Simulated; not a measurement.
System: TlAsPd5.

Space group P4/mmm; the calculation finds a residual pressure of about 3 GPa at this fixed cell. Spin-orbit coupling, left out here, splits and shifts the levels of such heavy elements, by tenths of an eV up to several eV. The cell comes from a database of computed structures, not from a measurement.

```
Tl As Pd
1.0
     4.03957    0.00000    0.00000
     0.00000    4.03957    0.00000
     0.00000    0.00000    7.10550
Tl As Pd
1 1 5
Direct
  0.50000 0.50000 0.00000
  0.00000 0.00000 0.50000
  0.00000 0.00000 0.00000
  0.00000 0.50000 0.29276
  0.50000 0.00000 0.29276
  0.00000 0.50000 0.70724
  0.50000 0.00000 0.70724
```

Theory: DFT PBE, scalar-relativistic, plane waves, PAW.

### What makes up the frontier states of this crystal?

The calculation finds no gap at the Fermi level.
The states at the Fermi level: Pd 4d (55 %), As 4p (20 %) and Tl 6p (15 %) by Löwdin projection on a minimal orbital set; in space Pd about 80 %, As about 10 % and Tl about 10 %. The two measures disagree here: the projection uses a minimal set of atomic orbitals, while the spatial cells share out diffuse density by volume.

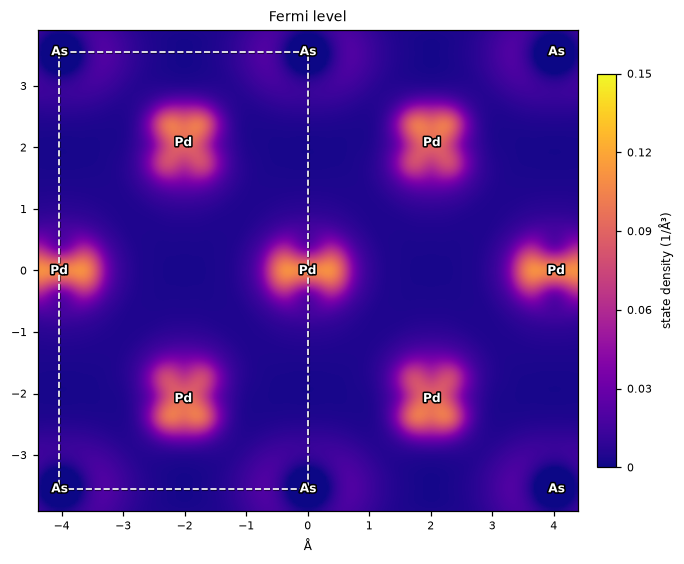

Computed densities of these states (window −0.25 to +0.25 eV about the Fermi level) on the (100) plane of the conventional cell.

The plotted fields are those of the smooth pseudo-waves, so they aren't physical inside the PAW spheres.

Cost of the run: 37 s on 2 threads of Arm Neoverse N1 (shared host), peak memory 0.65 GiB.
